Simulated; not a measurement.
**TiO2: geometry relaxation (part 1 of 2)**

System: TiO2 (I4₁/amd, 6 atoms in the cell).
Method: DFT PBE+D3(BJ), scalar-relativistic, plane waves, PAW, no spin polarisation.

The structure derives from an entry of the Crystallography Open Database.

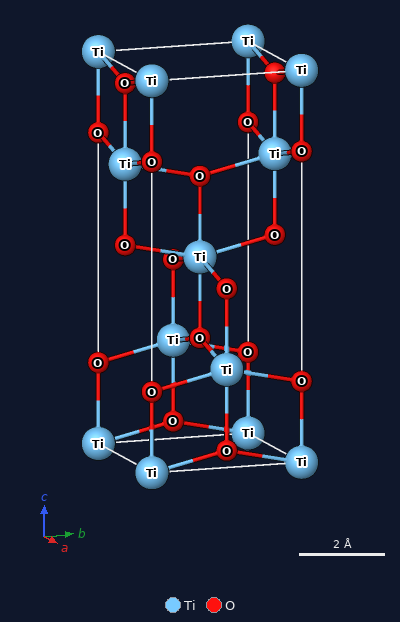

**Figure 1.** The input geometry (ball-and-stick view of the cell 2 times as large as that of the calculation, set on its symmetry axes, seen slightly off an axis). Near neighbours in the crystal (not all of them lie inside the picture): Ti has 6 O at 1.94 to 1.97 Å; O has 3 Ti at 1.94 to 1.97 Å.

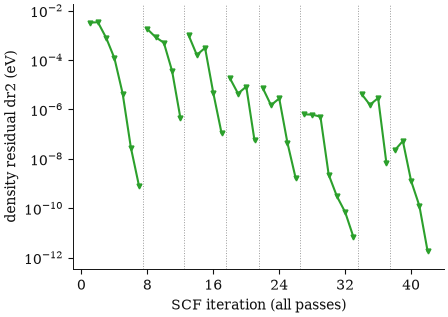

**Figure 2.** Convergence of the self-consistent field: density residual dr2 against the SCF iteration. The dotted lines part the SCF passes of the relaxation: geometry steps, rejected trials and re-solves on a re-selected basis. The 8 passes take 4 to 7 iterations each, 42 in all.

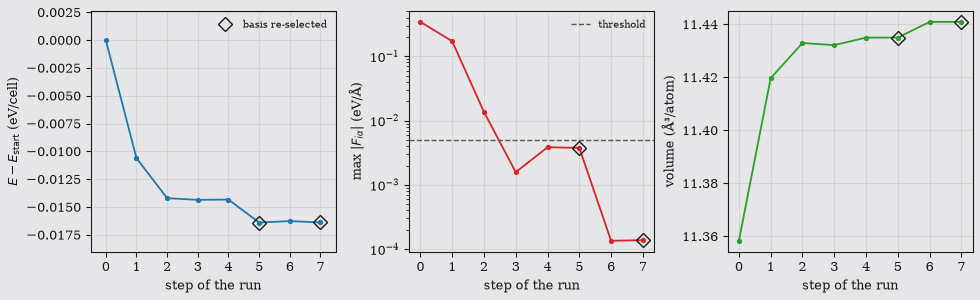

**Figure 3.** Progress of the relaxation, step by step (the first geometry is step 0 here and step 1 in the log).

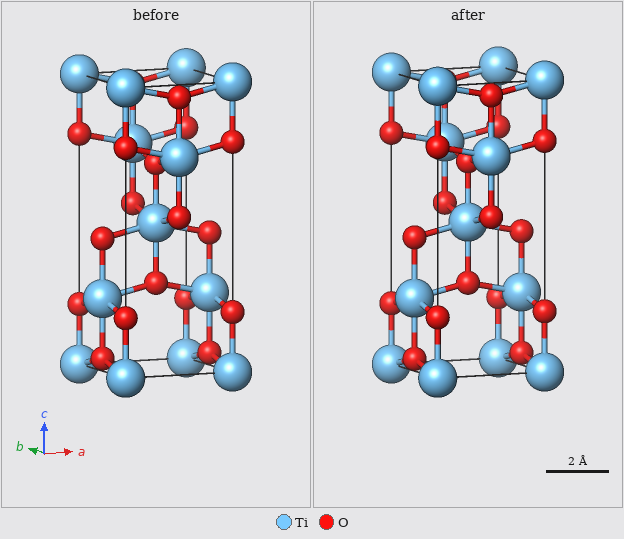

**Figure 4.** Before (left) and after (right) the relaxation, at one scale (ball-and-stick view of the cell 2 times as large as that of the calculation, set on its symmetry axes, seen slightly off an axis). The largest moves relative to the cell, 0.014 Å, are those of O3, O4, O5 and O6. Ti stays in place. Cell: a = b 3.785 → 3.787 Å (+0.1 %), c 9.514 → 9.571 Å (+0.6 %). Volume +0.7 %. Among the contacts that change: Ti1–O3 1.966 → 1.992 Å. The space group stays I4_1/amd (No. 141). After 5 geometry steps the energy has fallen by 16.3 meV per cell of the calculation. The largest force component goes from 0.34 to 0.00014 eV/Å. The pressure goes from 2.47 to 0.01 GPa. The energy change given includes the shifts at the re-selections in mid-walk, which come without any move. A last SCF at the same geometry on a re-selected plane-wave basis shifts the energy by −0.1 meV per cell of the calculation. (Atoms are counted from 1 in the order of the input.)

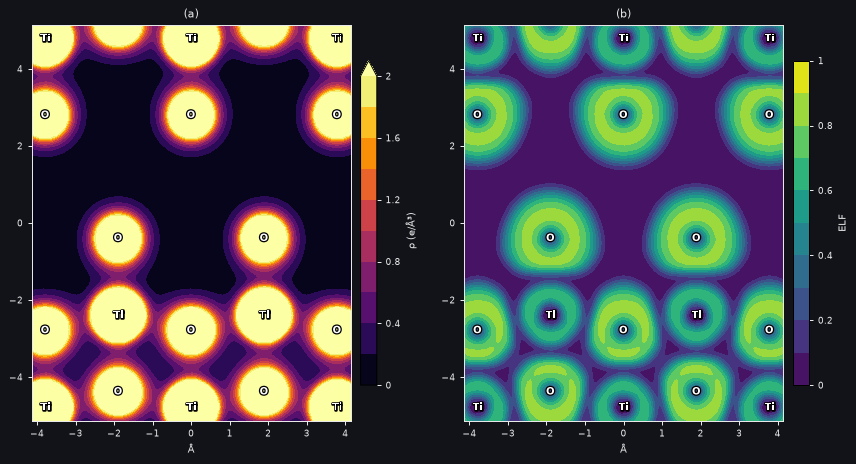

**Figure 5.** (a) valence electron density; (b) electron localisation function on the (100) plane of the conventional cell. Ti–O (1.94 Å): the density is about 0.74 e/Å³ at the midpoint; the ELF is about 0.20 at the midpoint. Ti–O (1.99 Å): ρ at the midpoint is about 0.66 e/Å³; the ELF is about 0.20 at the midpoint. Away from the nuclei the density in this plane falls to 0.02 e/Å³ at its lowest. The strong features right at Ti lie inside the PAW spheres (semicore, d or f shells) and say nothing about bonding. The plotted fields are those of the smooth pseudo-waves, so they aren't physical inside the PAW spheres.

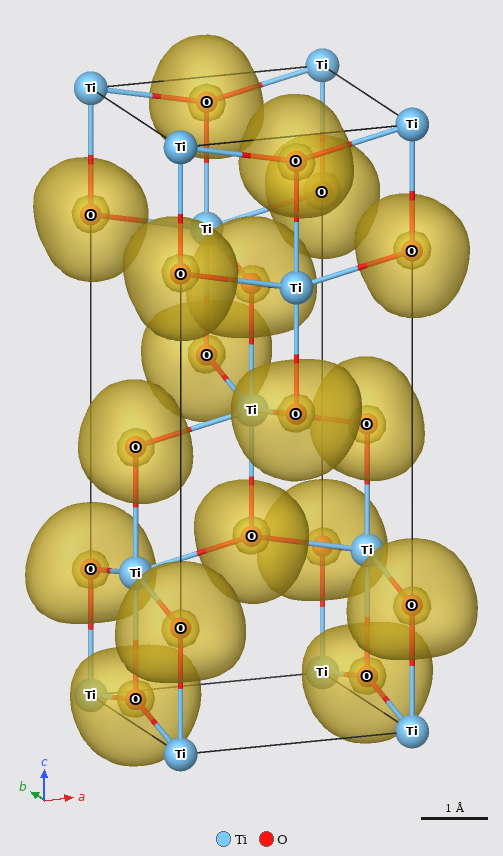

**Figure 6.** Isosurface of the electron localisation function at 0.6 (yellow), seen slightly off an axis. Only the valence region is drawn (cores and ρ < 0.01 e/Å³ removed). Sticks mark near contacts. The outline is the cell set on symmetry axes. Profiles from the grid: Ti–O (1.94 Å): the ELF is about 0.20 at the midpoint. Ti–O (1.99 Å): the ELF is about 0.20 at the midpoint.

These pictures come from the run below.

The input
```yaml
crystal:
  lattice:
    - [-1.8925, 1.8925, 4.757]
    - [1.8925, -1.8925, 4.757]
    - [1.8925, 1.8925, -4.757]
  atoms:
    - { symbol: Ti, position: [0.0, 0.0, 0.0] }
    - { symbol: Ti, position: [0.75, 0.25, 0.5] }
    - { symbol: O, position: [0.2066, 0.2066, 0.0] }
    - { symbol: O, position: [0.9566, 0.4566, 0.5] }
    - { symbol: O, position: [0.5434, 0.0434, 0.5] }
    - { symbol: O, position: [0.7934, 0.7934, 0.0] }
basis:
  ecutwfc: 420
kpoints:
  mp_grid: { grid: [10, 10, 10] }
hamiltonian:
  xc: pbe
  dispersion: d3bj
scf:
  occupations: { method: gaussian, width: 0.02 }
output:
  forces: true
  stress: true
  eigenvalues: true
  write_density: true
  write_potential: true
  elf: true
  volumetric_format: npy
relax:
  adjacent_minimum: "off"
  f_tol: 0.005
  max_steps: 80
  cell: { stress_tol: 0.05 }
```

Launch command:
```bash
dft run input.yaml --threads 8 --pin off --max-ram 20480MiB --backend cpu --events-out ev --progress --plain --runs-dir out
```

What the program printed
```
Engine: dft, x86_64-unknown-linux-gnu
Pseudopotentials: kind: paw
Pseudopotential: Ti, paw, valence charge 12, recommended cutoff 420 eV (normal), Ti.paw
Pseudopotential: O, paw, valence charge 6, recommended cutoff 420 eV (normal), O.paw
Functional definition: PBE
  parameter kappa = 0.804
  parameter beta = 0.06672455060314922
  exchange = pbe_x(kappa = kappa, mu = beta*pi^2/3)
  correlation = pbe_c(beta = beta)
Crystal: 6 atoms, lattice volume = 68.150 Å³
Basis set: ecut = 420 eV, 1323 PW (Γ), exchange–correlation on 80×80×80 points (8 copies of the dense FFT grid, shifted against one another)
Bands: 30, of which v1, the nominal top of the filled ones, is band 24 counted from 1 (23 counted from 0)
Symmetry: 16 space group operations
Space group: I41/amd (ITA 141), of the structure as read, at distance tolerance 4.1e-5 Å
k-points: 102 of 1000
Non-local potential: Ti, projectors of the file, l = 0: 3, l = 1: 2, l = 2: 3, l = 3: 1
Non-local potential: O, projectors of the file, l = 0: 2, l = 1: 2, l = 2: 1
PAW form: soft (Blöchl's): semilocal exchange-correlation on the pseudo side does not see the compensation charge
PAW one-centre angular grid: Ti, 590 points (default); XC on 64 Gauss nodes
PAW one-centre angular grid: O, 110 points (default); XC on 64 Gauss nodes
Initial density: superposition of atomic densities (neutral atoms: chi_scale 0, normalization atom), corrected by the library's trained network
Initial wavefunctions: pseudopotential atomic-orbital guess
Functional: x = pbe(κ = 0.804, μ = 0.2195149727645171), c = pbe(β = 0.06672455060314922)
SCF iter   1: F=—  HF=-7278.812290 eV  |F-HF|=—  |Δ(HF+E_count)|=         —  Δρ=3.52e-3  dr2=3.24e-3  ethr=1.77e-3  ⟨swp⟩=5.5  Hψ=12771  notcnv=0
preconditioner: auto → none  [insulator: Δε(μ)=2.198 eV  Ē_g=9.688 eV  σ=0.020 eV  W_gap=1.00  n_scr=14 (ndim 8)  ℏωp=25.4 eV  f_vac=0.104  D(μ)=0.00/eV (n_scr^D=0)  ε∞_Penn≈7.9]
SCF iter   2: F=—  HF=-7278.814001 eV  |F-HF|=—  |Δ(HF+E_count)|=   1.71e-3  Δρ=2.62e-3  dr2=3.38e-3  ethr=6.75e-6  ⟨swp⟩=2.8  Hψ=6480  notcnv=0  defer=170
SCF iter   3: F=—  HF=-7278.813787 eV  |F-HF|=—  |Δ(HF+E_count)|=   2.14e-4  Δρ=1.45e-3  dr2=7.89e-4  ethr=6.75e-6  ⟨swp⟩=2.0  Hψ=4709  notcnv=0  defer=170
SCF iter   4: F=—  HF=-7278.814019 eV  |F-HF|=—  |Δ(HF+E_count)|=   2.32e-4  Δρ=5.93e-4  dr2=1.19e-4  ethr=1.64e-6  ⟨swp⟩=2.1  Hψ=3553  notcnv=0  defer=170
SCF iter   5: F=—  HF=-7278.814083 eV  |F-HF|=—  |Δ(HF+E_count)|=   6.38e-5  Δρ=1.17e-4  dr2=4.39e-6  ethr=2.48e-7  ⟨swp⟩=2.0  Hψ=3864  notcnv=0  defer=170
SCF iter   6: F=—  HF=-7278.814000 eV  |F-HF|=—  |Δ(HF+E_count)|=   8.27e-5  Δρ=1.31e-5  dr2=2.81e-8  ethr=2.08e-10  ⟨swp⟩=10.3  Hψ=22577  notcnv=0
SCF iter   7: F=-7278.814000 eV  HF=-7278.814000 eV  |F-HF|=6.29e-10  |Δ(HF+E_count)|=   7.78e-8  Δρ=1.62e-6  dr2=7.60e-10  ethr=5.86e-11  ⟨swp⟩=6.0  Hψ=17704  notcnv=0
SCF 1 converged in 7 iterations: F = -7278.814000 eV  dr2 = 7.60e-10
  greatest PAW one-centre occupation: 0.999 electrons in one spin orbital (limit 2), on the Ti atom at site 1 (counted from 0), in its partial waves of l = 0
relax step   1: F+E_penalty+E_count = -7278.81400038 eV  Δ(F+E_penalty+E_count) = +0.000e0 eV  max|allowed force component| = 3.426e-1 eV/Å  Δτ_max = 0.0000 Å  P = +2.470 GPa  Ω = 68.150 Å³  (7 SCF iters, dr2 threshold 1.00e-7 eV, accepted)
Crystal: 6 atoms, lattice volume = 68.518 Å³
Initial density: handed on by an earlier stage of this run
Initial wavefunctions: those handed on with the density
iter 1 solved again at ethr=4.13e-6 eV; its pass at ethr=3.10e-3 eV (dr2=1.98e-3 eV) is discarded
SCF iter   1: F=—  HF=-7278.825266 eV  |F-HF|=—  |Δ(HF+E_count)|=         —  Δρ=1.72e-3  dr2=1.78e-3  ethr=4.13e-6  ⟨swp⟩=2.0  Hψ=16975  notcnv=0
preconditioner: auto → none  [insulator: Δε(μ)=2.133 eV  Ē_g=9.614 eV  σ=0.020 eV  W_gap=1.00  n_scr=14 (ndim 8)  ℏωp=25.4 eV  f_vac=0.105  D(μ)=0.00/eV (n_scr^D=0)  ε∞_Penn≈8.0]
SCF iter   2: F=—  HF=-7278.824826 eV  |F-HF|=—  |Δ(HF+E_count)|=   4.41e-4  Δρ=1.15e-3  dr2=8.37e-4  ethr=3.71e-6  ⟨swp⟩=2.0  Hψ=5274  notcnv=0
SCF iter   3: F=—  HF=-7278.824770 eV  |F-HF|=—  |Δ(HF+E_count)|=   5.57e-5  Δρ=8.57e-4  dr2=4.99e-4  ethr=1.74e-6  ⟨swp⟩=2.0  Hψ=5304  notcnv=0
SCF iter   4: F=—  HF=-7278.824612 eV  |F-HF|=—  |Δ(HF+E_count)|=   1.58e-4  Δρ=2.51e-4  dr2=3.59e-5  ethr=1.04e-6  ⟨swp⟩=2.0  Hψ=3744  notcnv=0
SCF iter   5: F=-7278.824609 eV  HF=-7278.824609 eV  |F-HF|=9.53e-8  |Δ(HF+E_count)|=   2.64e-6  Δρ=3.82e-5  dr2=4.62e-7  ethr=1.25e-9  ⟨swp⟩=8.5  Hψ=23299  notcnv=0
SCF 2 converged in 5 iterations: F = -7278.824609 eV  dr2 = 4.62e-7
relax step   2: F+E_penalty+E_count = -7278.82460939 eV  Δ(F+E_penalty+E_count) = -1.061e-2 eV  max|allowed force component| = 1.712e-1 eV/Å  Δτ_max = 0.0084 Å  P = +0.733 GPa  Ω = 68.518 Å³  energy of the carried Pulay correction = -1.560e-3 eV  (5 SCF iters, dr2 threshold 6.00e-7 eV, accepted)
Crystal: 6 atoms, lattice volume = 68.598 Å³
iter 1 solved again at ethr=1.95e-6 eV; its pass at ethr=3.10e-3 eV (dr2=9.37e-4 eV) is discarded
SCF iter   1: F=—  HF=-7278.828626 eV  |F-HF|=—  |Δ(HF+E_count)|=         —  Δρ=1.30e-3  dr2=1.01e-3  ethr=1.95e-6  ⟨swp⟩=2.2  Hψ=15911  notcnv=0
preconditioner: auto → none  [insulator: Δε(μ)=2.107 eV  Ē_g=9.594 eV  σ=0.020 eV  W_gap=1.00  n_scr=14 (ndim 8)  ℏωp=25.4 eV  f_vac=0.102  D(μ)=0.00/eV (n_scr^D=0)  ε∞_Penn≈8.0]
SCF iter   2: F=—  HF=-7278.828289 eV  |F-HF|=—  |Δ(HF+E_count)|=   3.37e-4  Δρ=5.67e-4  dr2=1.60e-4  ethr=1.95e-6  ⟨swp⟩=2.0  Hψ=4692  notcnv=0
SCF iter   3: F=—  HF=-7278.828258 eV  |F-HF|=—  |Δ(HF+E_count)|=   3.02e-5  Δρ=6.70e-4  dr2=3.09e-4  ethr=3.33e-7  ⟨swp⟩=2.1  Hψ=4802  notcnv=0
SCF iter   4: F=—  HF=-7278.828203 eV  |F-HF|=—  |Δ(HF+E_count)|=   5.51e-5  Δρ=1.13e-4  dr2=4.61e-6  ethr=3.33e-7  ⟨swp⟩=2.1  Hψ=4622  notcnv=0
SCF iter   5: F=-7278.828204 eV  HF=-7278.828204 eV  |F-HF|=2.91e-8  |Δ(HF+E_count)|=   4.87e-7  Δρ=2.26e-5  dr2=1.10e-7  ethr=1.25e-9  ⟨swp⟩=7.4  Hψ=20969  notcnv=0
SCF 3 converged in 5 iterations: F = -7278.828204 eV  dr2 = 1.10e-7
relax step   3: F+E_penalty+E_count = -7278.82820374 eV  Δ(F+E_penalty+E_count) = -3.594e-3 eV  max|allowed force component| = 1.362e-2 eV/Å  Δτ_max = 0.0084 Å  P = -0.012 GPa  Ω = 68.598 Å³  energy of the carried Pulay correction = -1.896e-3 eV  (5 SCF iters, dr2 threshold 6.00e-7 eV, accepted)
Crystal: 6 atoms, lattice volume = 68.593 Å³
iter 1 solved again at ethr=1.93e-8 eV; its pass at ethr=3.10e-3 eV (dr2=9.27e-6 eV) is discarded
SCF iter   1: F=—  HF=-7278.828422 eV  |F-HF|=—  |Δ(HF+E_count)|=         —  Δρ=2.05e-4  dr2=1.86e-5  ethr=1.93e-8  ⟨swp⟩=3.0  Hψ=17991  notcnv=0
preconditioner: auto → none  [insulator: Δε(μ)=2.114 eV  Ē_g=9.596 eV  σ=0.020 eV  W_gap=1.00  n_scr=14 (ndim 8)  ℏωp=25.4 eV  f_vac=0.102  D(μ)=0.00/eV (n_scr^D=0)  ε∞_Penn≈8.0]
SCF iter   2: F=—  HF=-7278.828355 eV  |F-HF|=—  |Δ(HF+E_count)|=   6.71e-5  Δρ=9.19e-5  dr2=4.38e-6  ethr=1.93e-8  ⟨swp⟩=2.0  Hψ=4692  notcnv=0
SCF iter   3: F=—  HF=-7278.828355 eV  |F-HF|=—  |Δ(HF+E_count)|=   6.89e-7  Δρ=1.12e-4  dr2=8.36e-6  ethr=9.12e-9  ⟨swp⟩=2.1  Hψ=4863  notcnv=0
SCF iter   4: F=-7278.828354 eV  HF=-7278.828354 eV  |F-HF|=2.28e-9  |Δ(HF+E_count)|=   1.51e-6  Δρ=1.32e-5  dr2=5.55e-8  ethr=5.38e-10  ⟨swp⟩=7.1  Hψ=20991  notcnv=0
SCF 4 converged in 4 iterations: F = -7278.828354 eV  dr2 = 5.55e-8
relax step   4: F+E_penalty+E_count = -7278.82835385 eV  Δ(F+E_penalty+E_count) = -1.501e-4 eV  max|allowed force component| = 1.575e-3 eV/Å  Δτ_max = 0.0001 Å  P = +0.001 GPa  Ω = 68.593 Å³  energy of the carried Pulay correction = -1.876e-3 eV  (4 SCF iters, dr2 threshold 2.58e-7 eV, accepted)
Crystal: 6 atoms, lattice volume = 68.610 Å³
iter 1 solved again at ethr=9.76e-9 eV; its pass at ethr=3.10e-3 eV (dr2=4.68e-6 eV) is discarded
SCF iter   1: F=—  HF=-7278.828392 eV  |F-HF|=—  |Δ(HF+E_count)|=         —  Δρ=1.59e-4  dr2=7.33e-6  ethr=9.76e-9  ⟨swp⟩=3.0  Hψ=18451  notcnv=0
preconditioner: auto → none  [insulator: Δε(μ)=2.118 eV  Ē_g=9.597 eV  σ=0.020 eV  W_gap=1.00  n_scr=14 (ndim 8)  ℏωp=25.4 eV  f_vac=0.102  D(μ)=0.00/eV (n_scr^D=0)  ε∞_Penn≈8.0]
SCF iter   2: F=—  HF=-7278.828328 eV  |F-HF|=—  |Δ(HF+E_count)|=   6.44e-5  Δρ=6.94e-5  dr2=1.48e-6  ethr=9.76e-9  ⟨swp⟩=2.5  Hψ=4994  notcnv=0
SCF iter   3: F=—  HF=-7278.828329 eV  |F-HF|=—  |Δ(HF+E_count)|=   8.04e-7  Δρ=6.39e-5  dr2=2.77e-6  ethr=3.09e-9  ⟨swp⟩=2.0  Hψ=4692  notcnv=0
SCF iter   4: F=—  HF=-7278.828328 eV  |F-HF|=—  |Δ(HF+E_count)|=   5.01e-7  Δρ=1.06e-5  dr2=4.35e-8  ethr=3.09e-9  ⟨swp⟩=2.0  Hψ=4537  notcnv=0
SCF iter   5: F=-7278.828328 eV  HF=-7278.828328 eV  |F-HF|=3.80e-10  |Δ(HF+E_count)|=   1.17e-8  Δρ=2.62e-6  dr2=1.61e-9  ethr=6.64e-11  ⟨swp⟩=7.4  Hψ=16519  notcnv=0
SCF 5 converged in 5 iterations: F = -7278.828328 eV  dr2 = 1.61e-9
relax step   5: F+E_penalty+E_count = -7278.82832810 eV  Δ(F+E_penalty+E_count) = +2.574e-5 eV  max|allowed force component| = 3.841e-3 eV/Å  Δτ_max = 0.0011 Å  P = -0.005 GPa  Ω = 68.610 Å³  energy of the carried Pulay correction = -1.947e-3 eV  (5 SCF iters, dr2 threshold 3.19e-8 eV, accepted)
Initial wavefunctions: pseudopotential atomic-orbital guess (no wavefunctions were taken with the density)
iter 1 solved again at ethr=8.15e-9 eV; its pass at ethr=3.10e-3 eV (dr2=3.91e-6 eV) is discarded
```

Time and hardware: a run of the PBE+D3(BJ) cell relaxation behind this (6 atoms in its input) took 28 s of wall time on 8 threads of Intel Xeon Platinum 8259CL (Skylake/Cascade Lake), with a peak memory of 0.64 GiB. The host was shared, and the program was a development build.
